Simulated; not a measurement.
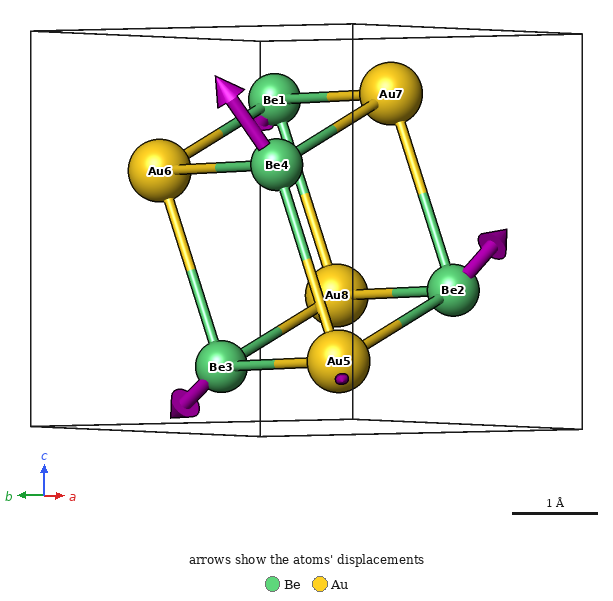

One vibrational mode of crystalline BeAu at the zone centre. The purple arrows are the displacements of the atoms (eigenvector over the root of the mass), of arbitrary overall length and sign. The picture is a ball-and-stick view of the cell of the calculation, seen from a free direction.

Theory: DFT PBEsol, scalar-relativistic, plane waves, PAW. Settings: plane-wave cutoff 420 eV; k-point mesh 8 × 8 × 8; occupations fermi dirac; smearing width 0.15 eV; no spin polarisation.

The frequencies depend somewhat on the k-mesh and the smearing.

Question: What mode is this, and where does it lie in the spectrum?

Answer: This is the T mode (triply degenerate; one member of the set is drawn) at 287 cm⁻¹, optical level 5 of 9, counted from below, infrared- and Raman-active by symmetry. The kinetic energy is shared as Be 93 %, Au 7 %. In this calculation the crystal has no gap, so free carriers would screen its infrared response.

Timing: the PBEsol phonon run behind this took 4.8 min of wall time on 2 threads of Arm Neoverse V1, with a peak memory of 3.6 GiB. Command: `dft run input.yaml --threads 2 --pin off --max-ram 7168MiB --backend cpu --events-out ev --progress --plain --runs-dir out`. The host was shared, and the program was a development build.
